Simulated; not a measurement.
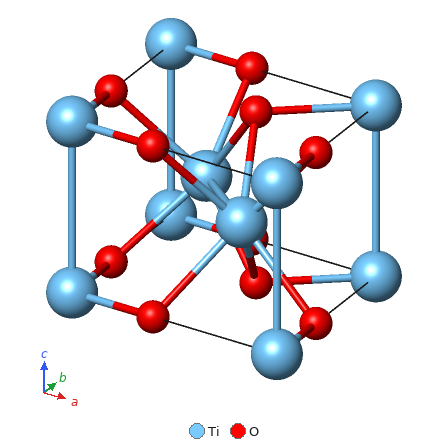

System: TiO, space group P-62m (No. 189). The picture shows the conventional cell.

Starting cell:
```xyz
6
Lattice="4.9584 0.0000 0.0000 -2.4792 4.2941 0.0000 0.0000 0.0000 2.8360" Properties=species:S:1:pos:R:3 pbc="T T T"
Ti    2.4792    1.4314    1.4180
Ti    0.0000    2.8628    1.4180
Ti    0.0000    0.0000    0.0000
O     1.5007    2.5992    0.0000
O     1.9571    0.0000    0.0000
O    -0.9786    1.6949    0.0000
```

Computed with an electronic-structure code: third-order Birch-Murnaghan fit to density functional energies at scaled volumes of the given relaxed cell, shape and atoms relaxed at each volume (as far as symmetry leaves them free); energies count from the fitted minimum; plane waves with PAW datasets, Γ-centred k mesh. Level: PBEsol, no spin polarisation.

wave cutoff 420 eV; k mesh 12×12×12; occupations Gaussian; smearing width 0.1 eV.

Predict the energy above the minimum against volume. The volume takes the values 9.460, 9.762, 10.064, 10.366, 10.668 Å³/atom.

A third-order Birch–Murnaghan fit gives V0 = 10.06 Å³/atom, B0 = 237 GPa and B′ = 4.4. The energy above the minimum is 29.9 meV/atom at volume 9.460 Å³/atom and 24.2 meV/atom at 10.668 Å³/atom; the lowest computed point is at volume 10.064 Å³/atom (0.0 meV/atom), and no other minimum shows. The solid is metallic at every point.

```json
{"volume (Å³/atom)": "9.460", "energy above the minimum (meV/atom)": "29.9"}
{"volume (Å³/atom)": "9.762", "energy above the minimum (meV/atom)": "7.0"}
{"volume (Å³/atom)": "10.064", "energy above the minimum (meV/atom)": "0.0"}
{"volume (Å³/atom)": "10.366", "energy above the minimum (meV/atom)": "6.4"}
{"volume (Å³/atom)": "10.668", "energy above the minimum (meV/atom)": "24.2"}
```

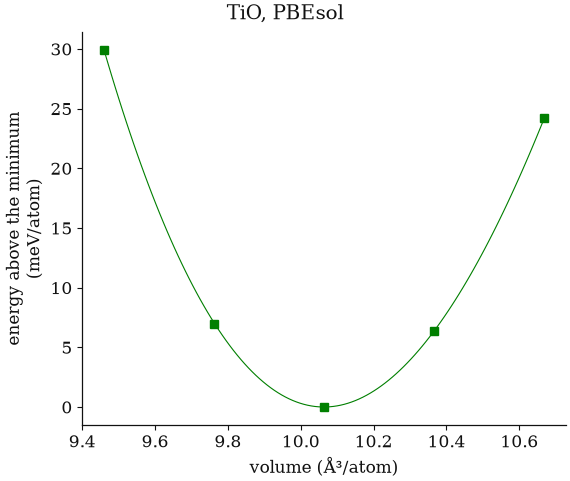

Keep in mind: no spin polarisation, a magnetic state may lie lower.

Wall times with 6 atoms in the input, where recorded: PBEsol fixed-volume relaxation (4 runs), 76 to 97 s each on one thread of virtual AMD Turin (Zen 5); PBEsol cell relaxation, 3.7 min on one thread of Arm Neoverse V1. Launch command: `dft run input.yaml --threads 1 --pin off --max-ram 2560MiB --backend cpu --events-out ev --progress --plain --runs-dir out`. This isn't a like-for-like benchmark. The hosts were shared with other jobs. The program was a development build.
